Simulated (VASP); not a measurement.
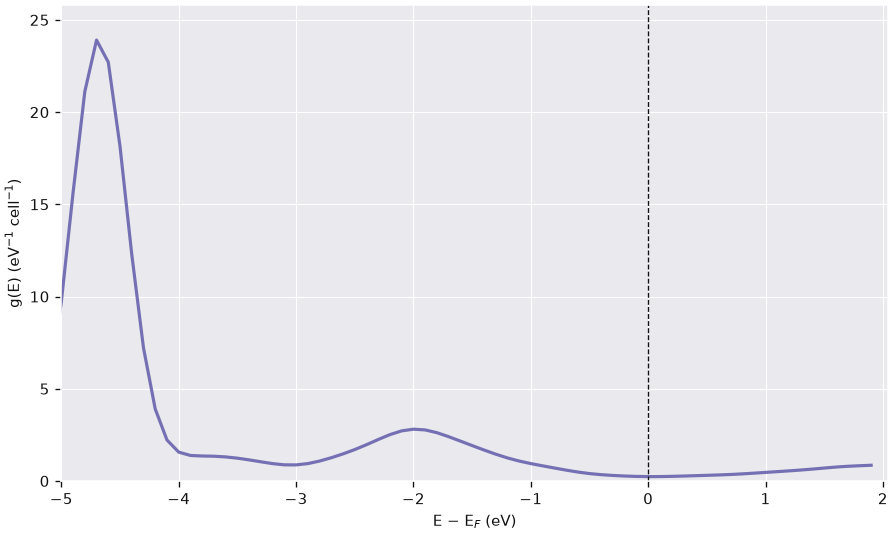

Density of states. Energies are counted from the Fermi level. The DOS curve is built from the levels of the k mesh with Gaussians 0.55 eV wide, which also blur the band edges; ripples of that width can come from the mesh.

System: rocksalt LuAs, space group Fm-3m, 2 atoms in the primitive cell.

Space group Fm-3m (No. 225). a = 5.619 Å, b = 5.619 Å, c = 5.619 Å, α = 90.00°, β = 90.00°, γ = 90.00°
```json
{"atom": "Lu", "site": "4b", "symmetry": "m-3m", "x": "0.5000", "y": "0.0000", "z": "0.0000"}
{"atom": "As", "site": "4a", "symmetry": "m-3m", "x": "0.0000", "y": "0.0000", "z": "0.0000"}
```

VASP 6.6.1; PBEsol, VASP PAW PBE potentials, release 64 (Lu, As), no spin polarisation, no spin-orbit coupling, 12×12×12 k mesh, 520 eV cutoff, Methfessel-Paxton smearing of 0.1 eV.

**What is the density of states at the Fermi level?**

It is a metal. The density of states at the Fermi level is about 0.25 per eV and cell (mean within 0.25 eV), or 0.13 per atom.

The PAW data sets were made with another functional. Spin-orbit coupling is left out, which matters for Lu and As. Semilocal functionals put the filled 4f levels of Lu too high. The cell was derived from a database entry in an earlier step, so it needn't be the measured one.

Time and hardware: the PBEsol band structure behind this (2 atoms in its input) needed 29 s on 4 MPI ranks of Intel Xeon 6975P-C (Granite Rapids). The command was `mpirun -np 4 vasp_std > vasp.out`. The host was shared with other jobs.
